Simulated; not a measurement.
The coordinates of a crystal:

```
Li Se
1.0
     6.00591    0.00000    0.00000
     0.00000    6.00591    0.00000
     0.00000    0.00000    6.00591
Li Se
8 4
Cartesian
  4.5044 1.5015 4.5044
  4.5044 4.5044 4.5044
  4.5044 4.5044 1.5015
  4.5044 1.5015 1.5015
  1.5015 1.5015 1.5015
  1.5015 4.5044 1.5015
  1.5015 4.5044 4.5044
  1.5015 1.5015 4.5044
  0.0000 0.0000 0.0000
  0.0000 3.0030 3.0030
  3.0030 0.0000 3.0030
  3.0030 3.0030 0.0000
```

Work out the structure from the coordinates.

Answer. Chemical formula Li2Se. The symmetry is that of Fm-3m (No. 225), on a face-centred cubic lattice. The arrangement is known as antifluorite. Cell content: 8 Li, 4 Se, that is 4 formula units. Each Li has four Se in a tetrahedral arrangement at 2.60 Å. The neighbours of Se are eight Li in a cubic arrangement at 2.60 Å. The bonds build a three-dimensional framework.

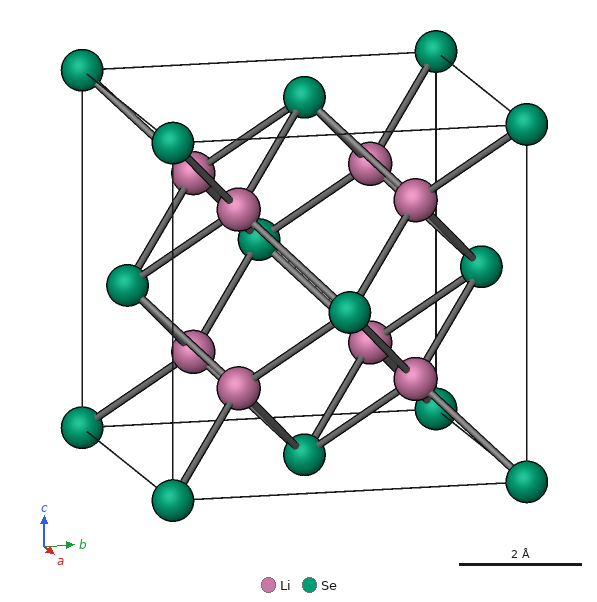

We look at a ball-and-stick model of the crystal slightly off an axis. The edges of the conventional unit cell are marked. Colours: lithium pink, selenium teal.

The initial geometry was a structure as deposited in the Crystallography Open Database, with elements exchanged, so it need not be a known form of the compound. Earlier steps of the study may have refined or changed the cell and positions. It went into a calculation with the program.

Time and hardware: the run behind this (3 atoms in its input, 2 SCF iterations) took 6.5 s of wall time on one thread (processor not recorded). The program was a development build.
